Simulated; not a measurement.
## Geometry relaxation, with input and output: C

The run: geometry relaxation of C (Fmmm, 2 atoms in the cell). Method and program: DFT PBE+D3(BJ), scalar-relativistic, plane waves, PAW, no spin polarisation.

The structure derives from an entry of the Crystallography Open Database.

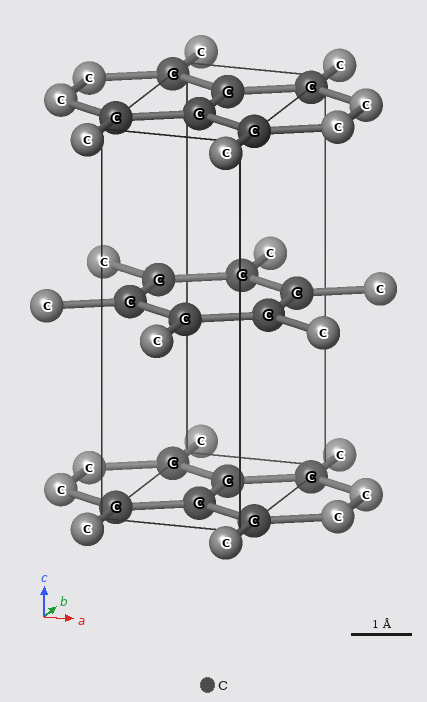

The structure as given in the input (ball-and-stick view of the cell 4 times as large as that of the calculation, set on its symmetry axes, seen slightly off an axis; neighbours outside the cell are drawn fainter). An atom can appear more than once, as a periodic image. Near neighbours in the periodic cell (some may lie outside the picture): C has 3 C at 1.42 Å.

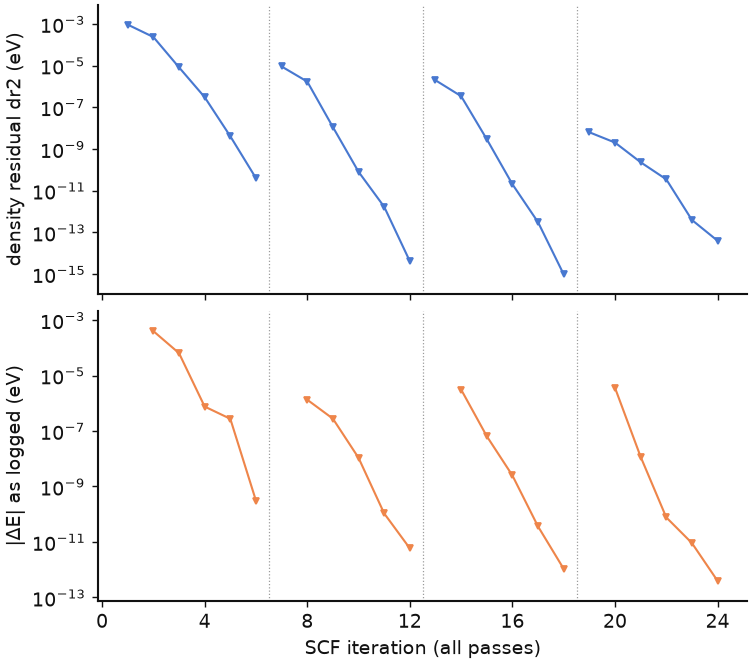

Convergence of the self-consistent field: density residual dr2 and size of the energy change against the SCF iteration. The dotted lines part the SCF passes of the relaxation: geometry steps, rejected trials and re-solves on a re-selected basis. The passes take 6, 6, 6 and 6 iterations.

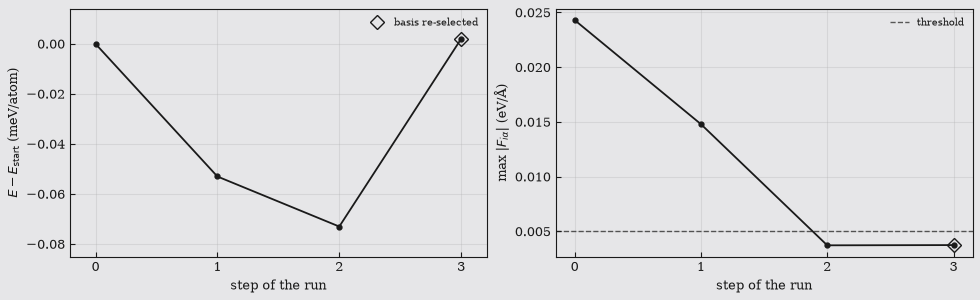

Progress of the relaxation, step by step (the first geometry is step 0 here and step 1 in the log). The atoms keep their places relative to the cell (all moves are under 0.005 Å). The volume changes by −0.2 %, with a 2.465 → 2.466 Å (0.0 %), b 4.269 → 4.268 Å (0.0 %), c 6.799 → 6.784 Å (−0.2 %). The space group stays Fmmm (No. 69). After 2 geometry steps the energy has fallen by 0.1 meV per atom. The largest force component goes from 0.024 to 0.0038 eV/Å. The pressure goes from 0.01 to −0.01 GPa. A last SCF at the same geometry on a re-selected plane-wave basis shifts the energy by +0.1 meV per atom.

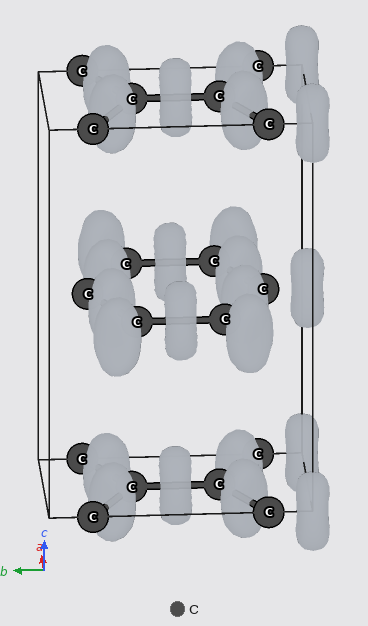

Isosurface of the electron localisation function at 0.8 (grey), seen at an oblique angle. Only the valence region is drawn (cores and ρ < 0.01 e/Å³ removed). Sticks mark near contacts. The outline is the cell set on symmetry axes. Values along some short contacts: C–C (1.42 Å): the ELF peaks at about 0.95 between the atoms (localised, shared-pair bonding). The fields are those of the smooth PAW valence density.

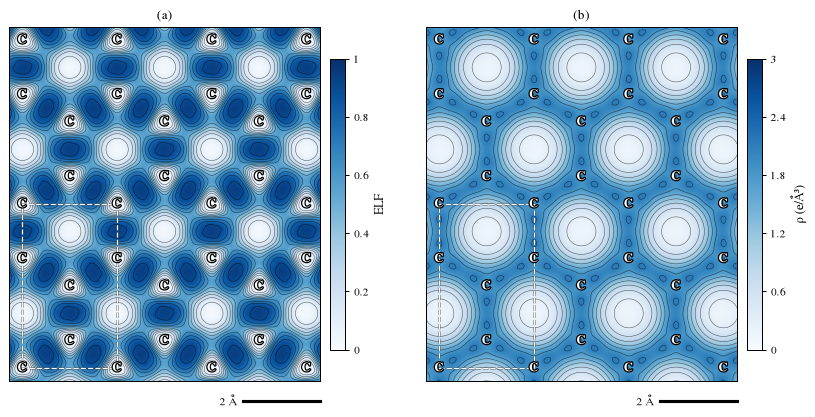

(a) ELF; (b) valence electron density on the (001) plane of the conventional cell. The section cuts through C sites. Away from the nuclei the density in this plane falls to 0.15 e/Å³ at its lowest.

The input that produced these results follows, with the program's output.

The input:
```yaml
crystal:
  lattice:
    - [0.0, 2.1345566526, 3.3995058144]
    - [1.2324769541, 0.0, 3.3995058144]
    - [1.2324769541, 2.1345566526, 0.0]
  atoms:
    - { symbol: C, position: [0.1667315844, 0.8332684156, 0.1667315844] }
    - { symbol: C, position: [0.8332684156, 0.1667315844, 0.8332684156] }
basis:
  ecutwfc: 420
kpoints:
  mp_grid: { grid: [18, 18, 18] }
hamiltonian:
  xc: pbe
  dispersion: d3bj
scf:
  occupations: { method: gaussian, width: 0.02 }
output:
  forces: true
  stress: true
  eigenvalues: true
  write_density: true
  write_potential: true
  elf: true
  volumetric_format: npy
relax:
  adjacent_minimum: "off"
  f_tol: 0.005
  max_steps: 80
  cell: { stress_tol: 0.05 }
```

Launch command:
```bash
dft run input.yaml --threads 2 --pin off --max-ram 5120MiB --backend cpu --events-out ev --progress --plain --runs-dir out
```

Output:
```
Engine: dft, x86_64-unknown-linux-gnu
Pseudopotentials: kind: paw
Pseudopotential: C, paw, valence charge 4, recommended cutoff 420 eV (normal), C.paw
Functional definition: PBE
  parameter kappa = 0.804
  parameter beta = 0.06672455060314922
  exchange = pbe_x(kappa = kappa, mu = beta*pi^2/3)
  correlation = pbe_c(beta = beta)
Crystal: 2 atoms, lattice volume = 17.887 Å³
Basis set: ecut = 420 eV, 333 PW (Γ), exchange–correlation on 54×50×36 points (8 copies of the dense FFT grid, shifted against one another)
Bands: 8, of which v1, the nominal top of the filled ones, is band 4 counted from 1 (3 counted from 0)
Symmetry: 8 space group operations
Space group: Fmmm (ITA 69), of the structure as read, at distance tolerance 2.6e-5 Å
k-points: 865 of 5832
Non-local potential: C, projectors of the file, l = 0: 2, l = 1: 2, l = 2: 1
PAW form: soft (Blöchl's): semilocal exchange-correlation on the pseudo side does not see the compensation charge
PAW one-centre angular grid: C, 110 points (default); XC on 64 Gauss nodes
Initial density: superposition of atomic densities (neutral atoms: chi_scale 0, normalization atom), corrected by the library's trained network
Initial wavefunctions: pseudopotential atomic-orbital guess
Functional: x = pbe(κ = 0.804, μ = 0.2195149727645171), c = pbe(β = 0.06672455060314922)
SCF iter   1: F=—  HF=-502.166790 eV  |F-HF|=—  |Δ(HF+E_count)|=         —  Δρ=2.43e-3  dr2=9.15e-4  ethr=1.77e-3  ⟨swp⟩=5.0  Hψ=46730  notcnv=0
preconditioner: auto → none  [insulator: Δε(μ)=0.072 eV  Ē_g=18.393 eV  σ=0.020 eV  W_gap=0.99  n_scr=2 (ndim 8)  ℏωp=24.8 eV  f_vac=0.010  D(μ)=0.00/eV (n_scr^D=0)  ε∞_Penn≈2.8]
SCF iter   2: F=—  HF=-502.167187 eV  |F-HF|=—  |Δ(HF+E_count)|=   3.97e-4  Δρ=1.27e-3  dr2=2.33e-4  ethr=1.14e-5  ⟨swp⟩=2.9  Hψ=20334  notcnv=0
SCF iter   3: F=—  HF=-502.167251 eV  |F-HF|=—  |Δ(HF+E_count)|=   6.39e-5  Δρ=2.52e-4  dr2=8.19e-6  ethr=2.91e-6  ⟨swp⟩=2.0  Hψ=13052  notcnv=0
SCF iter   4: F=—  HF=-502.167252 eV  |F-HF|=—  |Δ(HF+E_count)|=   7.59e-7  Δρ=6.84e-5  dr2=3.04e-7  ethr=1.02e-7  ⟨swp⟩=2.3  Hψ=10312  notcnv=0
iter 5 did not close the SCF: its close was put off for the readings that it lacked (scf_convergence_deferred on its scf_iter line)
SCF iter   5: F=-502.167252 eV  HF=-502.167252 eV  |F-HF|=1.06e-9  |Δ(HF+E_count)|=   2.75e-7  Δρ=6.25e-6  dr2=4.06e-9  ethr=3.80e-9  ⟨swp⟩=2.3  Hψ=9875  notcnv=0
SCF iter   6: F=-502.167252 eV  HF=-502.167252 eV  |F-HF|=1.19e-12  |Δ(HF+E_count)|=  3.09e-10  Δρ=5.87e-7  dr2=3.99e-11  ethr=5.08e-11  ⟨swp⟩=5.4  Hψ=33813  notcnv=0
SCF 1 converged in 6 iterations: F = -502.167252 eV  dr2 = 3.99e-11
  greatest PAW one-centre occupation: 0.673 electrons in one spin orbital (limit 2), on the C atom at site 1 (counted from 0), in its partial waves of l = 0
relax step   1: F+E_penalty+E_count = -502.16725229 eV  Δ(F+E_penalty+E_count) = +0.000e0 eV  max|allowed force component| = 2.431e-2 eV/Å  Δτ_max = 0.0000 Å  P = +0.011 GPa  Ω = 17.887 Å³  (6 SCF iters, dr2 threshold 1.00e-7 eV, accepted)
Crystal: 2 atoms, lattice volume = 17.861 Å³
Initial density: handed on by an earlier stage of this run
Initial wavefunctions: those handed on with the density
iter 1 solved again at ethr=1.39e-7 eV; its pass at ethr=3.10e-3 eV (dr2=1.11e-5 eV) is discarded
SCF iter   1: F=—  HF=-502.167357 eV  |F-HF|=—  |Δ(HF+E_count)|=         —  Δρ=2.07e-4  dr2=9.01e-6  ethr=1.39e-7  ⟨swp⟩=2.0  Hψ=62773  notcnv=0
preconditioner: auto → none  [insulator: Δε(μ)=0.073 eV  Ē_g=18.376 eV  σ=0.020 eV  W_gap=0.99  n_scr=2 (ndim 8)  ℏωp=24.9 eV  f_vac=0.006  D(μ)=0.00/eV (n_scr^D=0)  ε∞_Penn≈2.8]
SCF iter   2: F=—  HF=-502.167358 eV  |F-HF|=—  |Δ(HF+E_count)|=   1.34e-6  Δρ=9.08e-5  dr2=1.70e-6  ethr=1.13e-7  ⟨swp⟩=2.0  Hψ=9653  notcnv=0
iter 3 did not close the SCF: its close was put off for the readings that it lacked (scf_convergence_deferred on its scf_iter line)
SCF iter   3: F=-502.167358 eV  HF=-502.167358 eV  |F-HF|=1.03e-8  |Δ(HF+E_count)|=   2.78e-7  Δρ=1.09e-5  dr2=1.12e-8  ethr=2.12e-8  ⟨swp⟩=2.9  Hψ=10471  notcnv=0
iter 4 did not close the SCF: its close was put off for the readings that it lacked (scf_convergence_deferred on its scf_iter line)
SCF iter   4: F=-502.167358 eV  HF=-502.167358 eV  |F-HF|=8.01e-11  |Δ(HF+E_count)|=   1.08e-8  Δρ=7.10e-7  dr2=8.06e-11  ethr=1.40e-10  ⟨swp⟩=2.5  Hψ=9202  notcnv=0
iter 5 did not close the SCF: its close was put off for the readings that it lacked (scf_convergence_deferred on its scf_iter line)
SCF iter   5: F=-502.167358 eV  HF=-502.167358 eV  |F-HF|=5.06e-12  |Δ(HF+E_count)|=  1.07e-10  Δρ=1.68e-7  dr2=1.69e-12  ethr=1.01e-12  ⟨swp⟩=2.3  Hψ=10357  notcnv=0
SCF iter   6: F=-502.167358 eV  HF=-502.167358 eV  |F-HF|=2.27e-13  |Δ(HF+E_count)|=  5.91e-12  Δρ=7.43e-9  dr2=4.16e-15  ethr=1.00e-12  ⟨swp⟩=4.1  Hψ=26688  notcnv=0
SCF 2 converged in 6 iterations: F = -502.167358 eV  dr2 = 4.16e-15
relax step   2: F+E_penalty+E_count = -502.16735769 eV  Δ(F+E_penalty+E_count) = -1.054e-4 eV  max|allowed force component| = 1.480e-2 eV/Å  Δτ_max = 0.0001 Å  P = +0.002 GPa  Ω = 17.861 Å³  energy of the carried Pulay correction = +8.769e-5 eV  (6 SCF iters, dr2 threshold 2.00e-7 eV, accepted)
Crystal: 2 atoms, lattice volume = 17.850 Å³
iter 1 solved again at ethr=2.90e-8 eV; its pass at ethr=3.10e-3 eV (dr2=2.32e-6 eV) is discarded
SCF iter   1: F=—  HF=-502.167395 eV  |F-HF|=—  |Δ(HF+E_count)|=         —  Δρ=1.03e-4  dr2=1.97e-6  ethr=2.90e-8  ⟨swp⟩=2.0  Hψ=62794  notcnv=0
preconditioner: auto → none  [insulator: Δε(μ)=0.073 eV  Ē_g=18.377 eV  σ=0.020 eV  W_gap=0.99  n_scr=2 (ndim 8)  ℏωp=24.9 eV  f_vac=0.006  D(μ)=0.00/eV (n_scr^D=0)  ε∞_Penn≈2.8]
SCF iter   2: F=—  HF=-502.167398 eV  |F-HF|=—  |Δ(HF+E_count)|=   3.12e-6  Δρ=4.28e-5  dr2=3.41e-7  ethr=2.46e-8  ⟨swp⟩=2.0  Hψ=9788  notcnv=0
iter 3 did not close the SCF: its close was put off for the readings that it lacked (scf_convergence_deferred on its scf_iter line)
SCF iter   3: F=-502.167398 eV  HF=-502.167398 eV  |F-HF|=2.32e-9  |Δ(HF+E_count)|=   6.52e-8  Δρ=5.35e-6  dr2=2.95e-9  ethr=4.26e-9  ⟨swp⟩=2.8  Hψ=10472  notcnv=0
iter 4 did not close the SCF: its close was put off for the readings that it lacked (scf_convergence_deferred on its scf_iter line)
SCF iter   4: F=-502.167398 eV  HF=-502.167398 eV  |F-HF|=3.01e-11  |Δ(HF+E_count)|=   2.50e-9  Δρ=3.78e-7  dr2=2.04e-11  ethr=3.69e-11  ⟨swp⟩=2.6  Hψ=9464  notcnv=0
iter 5 did not close the SCF: its close was put off for the readings that it lacked (scf_convergence_deferred on its scf_iter line)
SCF iter   5: F=-502.167398 eV  HF=-502.167398 eV  |F-HF|=7.39e-13  |Δ(HF+E_count)|=  3.63e-11  Δρ=6.88e-8  dr2=3.08e-13  ethr=1.00e-12  ⟨swp⟩=2.1  Hψ=8803  notcnv=0
SCF iter   6: F=-502.167398 eV  HF=-502.167398 eV  |F-HF|=0.00e0  |Δ(HF+E_count)|=  1.08e-12  Δρ=3.72e-9  dr2=9.75e-16  ethr=1.00e-12  ⟨swp⟩=4.0  Hψ=26171  notcnv=0
SCF 3 converged in 6 iterations: F = -502.167398 eV  dr2 = 9.75e-16
relax step   3: F+E_penalty+E_count = -502.16739792 eV  Δ(F+E_penalty+E_count) = -4.022e-5 eV  max|allowed force component| = 3.729e-3 eV/Å  Δτ_max = 0.0001 Å  P = +0.001 GPa  Ω = 17.850 Å³  energy of the carried Pulay correction = +1.249e-4 eV  (6 SCF iters, accepted)
Initial wavefunctions: pseudopotential atomic-orbital guess (no wavefunctions were taken with the density)
iter 1 solved again at ethr=1.70e-7 eV; its pass at ethr=3.10e-3 eV (dr2=1.36e-5 eV) is discarded
SCF iter   1: F=—  HF=-502.167245 eV  |F-HF|=—  |Δ(HF+E_count)|=         —  Δρ=1.69e-5  dr2=6.31e-9  ethr=1.70e-7  ⟨swp⟩=2.6  Hψ=65237  notcnv=0
eigensolver tolerance schedule: the retry pair's looser diagonalisation over-reported the residual by 2150.01 of it (diagonalisation noise at 0.13 of the residual, at the tolerance the schedule requests for it); recorded, not acted on — ethr = c·dr2/N_el stays at c = 1.0e-1
preconditioner: auto → none  [insulator: Δε(μ)=0.073 eV  Ē_g=18.377 eV  σ=0.020 eV  W_gap=0.99  n_scr=2 (ndim 8)  ℏωp=24.9 eV  f_vac=0.007  D(μ)=0.00/eV (n_scr^D=0)  ε∞_Penn≈2.8]
SCF iter   2: F=—  HF=-502.167248 eV  |F-HF|=—  |Δ(HF+E_count)|=   3.62e-6  Δρ=8.74e-6  dr2=2.03e-9  ethr=7.89e-11  ⟨swp⟩=2.9  Hψ=11625  notcnv=0
SCF iter   3: F=—  HF=-502.167248 eV  |F-HF|=—  |Δ(HF+E_count)|=   1.18e-8  Δρ=1.16e-6  dr2=2.31e-10  ethr=2.53e-11  ⟨swp⟩=2.0  Hψ=10380  notcnv=0
SCF iter   4: F=—  HF=-502.167248 eV  |F-HF|=—  |Δ(HF+E_count)|=  7.71e-11  Δρ=4.80e-7  dr2=3.50e-11  ethr=2.89e-12  ⟨swp⟩=1.9  Hψ=8912  notcnv=0
iter 5 did not close the SCF: its close was put off for the readings that it lacked (scf_convergence_deferred on its scf_iter line)
SCF iter   5: F=-502.167248 eV  HF=-502.167248 eV  |F-HF|=2.84e-13  |Δ(HF+E_count)|=  9.15e-12  Δρ=3.99e-8  dr2=3.94e-13  ethr=1.00e-12  ⟨swp⟩=2.0  Hψ=9945  notcnv=0
SCF iter   6: F=-502.167248 eV  HF=-502.167248 eV  |F-HF|=1.14e-13  |Δ(HF+E_count)|=  3.98e-13  Δρ=1.25e-8  dr2=3.98e-14  ethr=1.00e-12  ⟨swp⟩=3.5  Hψ=24491  notcnv=0
SCF 4 converged in 6 iterations: F = -502.167248 eV  dr2 = 3.98e-14
relax step   4: F+E_penalty+E_count = -502.16724826 eV  Δ(F+E_penalty+E_count) = +1.497e-4 eV  max|allowed force component| = 3.751e-3 eV/Å  Δτ_max = 0.0000 Å  P = -0.010 GPa  Ω = 17.850 Å³  stress off target by 4.53e-2 GPa  SCF on the basis re-selected at this cell (its energy is not comparable with the rows above)  (6 SCF iters)
basis re-selected at this cell: Δ(F+E_penalty+E_count) = +1.497e-4 eV, ΔP = -0.012 GPa vs the last step (what re-selecting the basis moved, of the pressure what is left beyond the Pulay correction that the steps carried, after the strain that the cell walked since its last selection, with what the two solves' SCF thresholds leave and, on support functions, any second-order correction that the steps lacked; it is no measure of the basis error at this ecutwfc). This SCF's stress stands 4.53e-2 GPa from its target on what of the cell is left free (relax.cell.stress_tol is 5.00e-2 GPa) and its largest allowed force component is 3.75e-3 eV/Å (relax.f_tol is 5.00e-3 eV/Å): within both
SCF converged after 6 iterations
Free energy (F): -502.167248 eV
Harris-Foulkes:  -502.167248 eV  (|F-HF|=1.14e-13)
Internal energy: -502.167248 eV  (E = F + TS)
E sigma→0 (E₀):  -502.167248 eV
Entropy (-TS):   -0.000001 eV (-0.000 meV/atom)
Fermi energy:    6.863948 eV
--- Per-component energies (eV) ---
  E_band       = -18.117658
  E_kinetic    = 181.890229
  E_local      = -311.349838  (includes V_loc(G=0)·N_el)
  E_nonlocal   = 54.611976
  E_hartree    = 94.625477
  E_xc         = -96.035464
  E_vxc        = -118.910236  (∫ρ·V_xc dr)
  E_paw        = -198.691103  (= ΣΔE_a)
  E_vpaw       = -13.610763  (= ΣTr[D̂ρ^β])
  E_aug_tail   = 0.000016  (compensation charges beyond the density's cutoff)
  E_ewald      = -226.909919
  E_disp       = -0.308623  (pairwise vdW)
  E_smearing   = -0.000001  (= −TS)
  E_closure    = -0.000000  (closes the sum)
  Σ components = -502.167248   (vs F -502.167248, Δ=0.00e0)
--- Forces (eV/Å), atoms counted from 1 ---
  atom   1  C      0.00000000    -0.00375123     0.00000000
  atom   2  C     -0.00000000     0.00375123    -0.00000000
  max |Σ_I F_I| component: 0.00e0 eV/Å
--- Stress (GPa, compression-positive) ---
       -0.035274      -0.000000      -0.000000
       -0.000000      -0.041384      -0.000000
       -0.000000      -0.000000       0.045334
  P = ⅓ Tr σ = -0.0104 GPa (-0.104 kbar)
--- Band table (eV; the first three rows and the last of 865) ---
  k-point 0: bands = ["-12.7801", "0.2492", "3.8485", "3.8610", "11.0616", "15.2102", "15.2736", "18.2458"]
  k-point 1: bands = ["-12.7046", "0.3157", "3.5617", "3.6951", "11.1876", "15.2942", "15.5447", "17.9756"]
  k-point 2: bands = ["-12.4785", "0.5156", "2.7488", "3.2786", "11.5636", "15.3379", "16.4286", "17.2095"]
  k-point 864: bands = ["-12.5043", "-1.6101", "3.8283", "3.8599", "15.1800", "15.2435", "17.1627", "18.3756"]
--- Relaxed structure (3 steps of the walk, 3 accepted, 1 SCFs on fresh bases) ---
  F+E_penalty+E_count = -502.16724826 eV   max|allowed force component| = 3.751e-3 eV/Å   (the final SCF, on the basis selected at the relaxed cell)
  cell:  # Å, volume = 17.8496 Å³
    - [4.742070195342593e-33, 2.1341717712480053, 3.3921351646789333]
    - [1.2328129398396992, 1.1157164310369323e-32, 3.3921351646789333]
    - [1.2328129398396992, 2.1341717712480053, 8.550291887214875e-33]
  atoms:
    - { symbol: C, position: [0.16669966234663125, 0.833300337653369, 0.1666996623466308] }
    - { symbol: C, position: [0.8333003376533691, 0.16669966234663114, 0.8333003376533686] }
```

Trajectory as extended XYZ (Å, eV, eV/Å), 4 frames, from step=1 to step=4:
```
2
Lattice="0.0000 2.1346 3.3995 1.2325 0.0000 3.3995 1.2325 2.1346 0.0000" Properties=species:S:1:pos:R:3:forces:R:3 step=1 energy=-502.16725 pressure_GPa=0.01
C     1.2325    0.7118    3.3995    0.0000  -0.0243   0.0000
C     1.2325    3.5573    3.3995    0.0000   0.0243   0.0000
2
Lattice="0.0000 2.1343 3.3943 1.2327 0.0000 3.3943 1.2327 2.1343 0.0000" Properties=species:S:1:pos:R:3:forces:R:3 step=2 energy=-502.16736 pressure_GPa=0.00
C     1.2327    0.7117    3.3943    0.0000  -0.0148   0.0000
C     1.2327    3.5569    3.3943    0.0000   0.0148   0.0000
2
Lattice="0.0000 2.1342 3.3921 1.2328 0.0000 3.3921 1.2328 2.1342 0.0000" Properties=species:S:1:pos:R:3:forces:R:3 step=3 energy=-502.16740 pressure_GPa=0.00
C     1.2328    0.7115    3.3921    0.0000  -0.0037   0.0000
C     1.2328    3.5568    3.3921    0.0000   0.0037   0.0000
2
Lattice="0.0000 2.1342 3.3921 1.2328 0.0000 3.3921 1.2328 2.1342 0.0000" Properties=species:S:1:pos:R:3:forces:R:3 step=4 energy=-502.16725 pressure_GPa=-0.01
C     1.2328    0.7115    3.3921    0.0000  -0.0038   0.0000
C     1.2328    3.5568    3.3921    0.0000   0.0038   0.0000
```

Results in brief:

| quantity | value |
| --- | --- |
| outcome | converged |
| space group (tolerance 0.01 Å) | Fmmm (69) |
| electrons treated | 8 |
| free energy | −502.1672 eV |
| Fermi energy | 6.864 eV |
| gap on the k-point mesh | 0.07 eV |
| pressure | −0.01 GPa |
| final volume | 17.85 Å³ |
| largest force (length of the vector) at the end | 0.004 eV/Å |
| final cell | a = 4.008 Å, b = 3.609 Å, c = 2.465 Å, α = 80.16°, β = 62.54°, γ = 37.30° |
| hardware | 2 threads of AMD EPYC (Zen 3), 32 GiB of memory available, shared host |
| wall time | 23 s (CPU time 44 s) |
| peak memory | 0.51 GiB |
